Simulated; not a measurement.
Take the following structure.

```yaml
crystal:
  lattice:
    - [3.11288, 0.00000, 0.00000]
    - [0.00000, 3.11288, 0.00000]
    - [0.00000, 0.00000, 3.45547]
  atoms:
    - { symbol: Ta, position: [0.50000, 0.50000, 0.50000] }
    - { symbol: Ru, position: [0.00000, 0.00000, 0.00000] }
```

Q: Say what kind of structure these coordinates give.

A: The formula is TaRu. Space group P4/mmm (No. 123), lattice primitive tetragonal. Content of the cell: 1 Ta, 1 Ru (Z = 1). Ta bonds to eight Ru and four Ta (2.80 Å to Ru, 3.11 Å to Ta). Ru is linked to eight Ta and four Ru (2.80 Å to Ta, 3.11 Å to Ru). Not all metal-metal contacts are counted. The bonds build a three-dimensional framework.

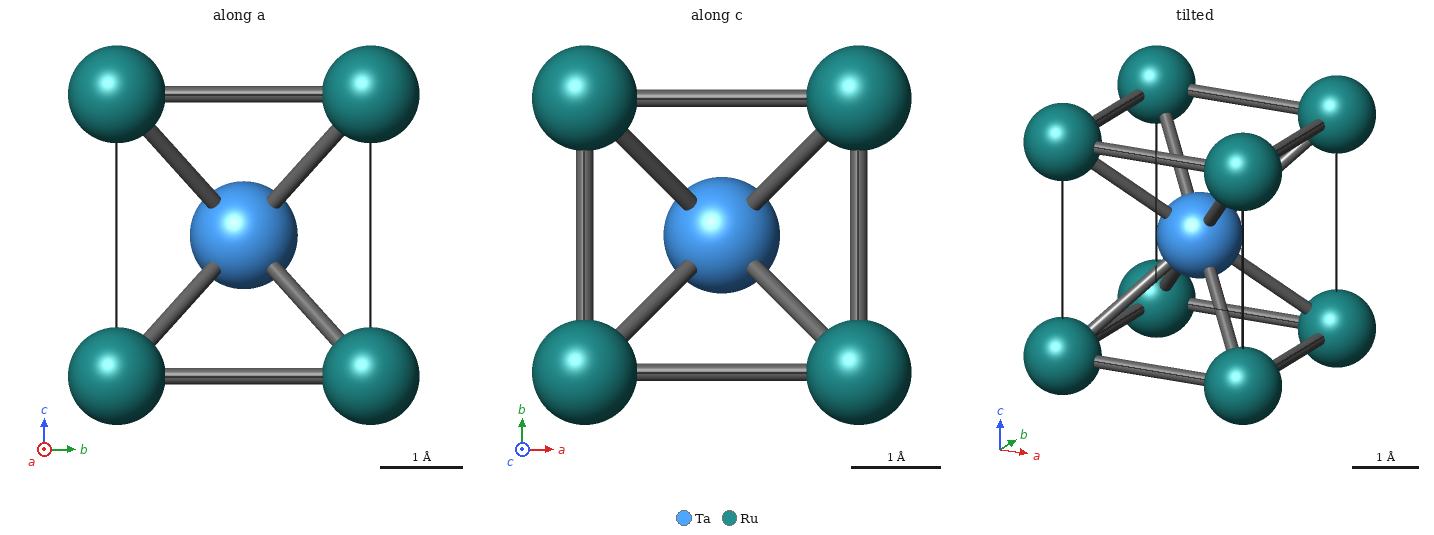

We look at a ball-and-stick model of the crystal along the a axis, along the c axis and slightly off an axis. The parallelepiped is the conventional unit cell. Colours: tantalum blue, ruthenium teal.

The model was built from a structure as deposited in the Crystallography Open Database. The cell was then strained or its atoms displaced on purpose. The program was used for an electronic-structure calculation on it.

At this level of theory the cell isn't at rest (stretched, at -10 GPa), so its distances can differ from those at equilibrium, the more so the softer the solid.

Timing: the run behind this (2 atoms in its input) took 40 s of wall time on one thread of Arm Neoverse V1, with a peak memory of 0.96 GiB. The command was `dft run input.yaml --threads 1 --pin off --max-ram 2048MiB --backend cpu --events-out ev --progress --plain --runs-dir out`. The host was shared, so the time is rough. The program was a development build.
